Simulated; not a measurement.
The structure in question:

```cif
data_structure
_symmetry_space_group_name_H-M 'P 1'
_symmetry_Int_Tables_number 1
_cell_length_a 5.4693
_cell_length_b 5.4693
_cell_length_c 5.4693
_cell_angle_alpha 90.000
_cell_angle_beta 90.000
_cell_angle_gamma 90.000
_cell_volume 163.61
loop_
_atom_site_label
_atom_site_type_symbol
_atom_site_fract_x
_atom_site_fract_y
_atom_site_fract_z
_atom_site_occupancy
Tl1 Tl 0.00000 0.00000 0.00000 1
Cl1 Cl 0.50000 0.00000 0.00000 1
Tl2 Tl 0.00000 0.50000 0.50000 1
Cl2 Cl 0.50000 0.50000 0.50000 1
Tl3 Tl 0.50000 0.00000 0.50000 1
Cl3 Cl 0.00000 0.00000 0.50000 1
Tl4 Tl 0.50000 0.50000 0.00000 1
Cl4 Cl 0.00000 0.50000 0.00000 1
```

> Before looking at a picture, describe the arrangement of atoms.

The structure is one of TlCl. It belongs to space group Fm-3m (No. 225) and has a face-centred cubic lattice. Prototype: rock salt (NaCl type). Counting shared atoms by their share gives 4 Tl, 4 Cl, or 8 atoms. The polyhedra are TlCl6 octahedra; they share corners and edges. Around each Tl lie six Cl in an octahedral arrangement at 2.73 Å. Cl is surrounded by six Tl in an octahedral arrangement at 2.73 Å. The bonds build a three-dimensional framework.

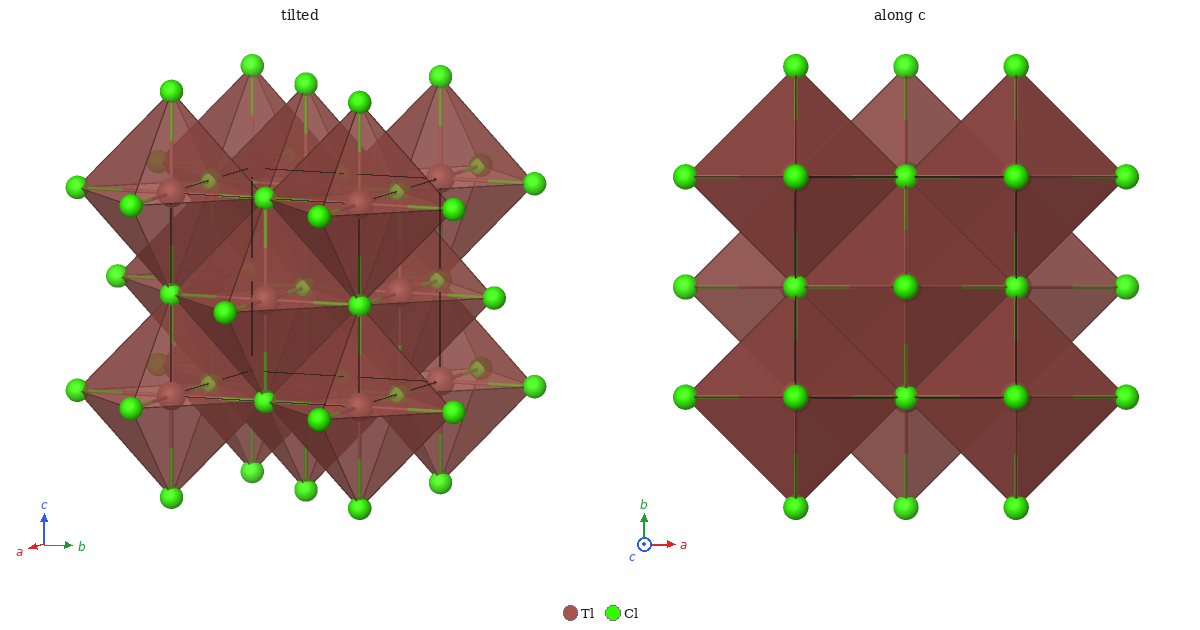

The figure gives a polyhedral picture of the atoms, viewed slightly off an axis and along the c axis. The outline marks the conventional unit cell. Some neighbours outside the box are added. Colours: thallium brown, chlorine green.

The cell started as a structure listed in the Materials Project. It was relaxed with DFT PBE+D3(BJ), scalar-relativistic, plane waves, PAW under a constraint or pressure on the cell, so some stress remains.

At this level of theory the cell isn't at rest (compressed, at 32 GPa), so its distances can differ from those at equilibrium, the more so the softer the solid.

Run time: the PBE+D3(BJ) cell relaxation behind this (2 atoms in its input) took 15 s of wall time on one thread (processor not recorded). The program was a development build.
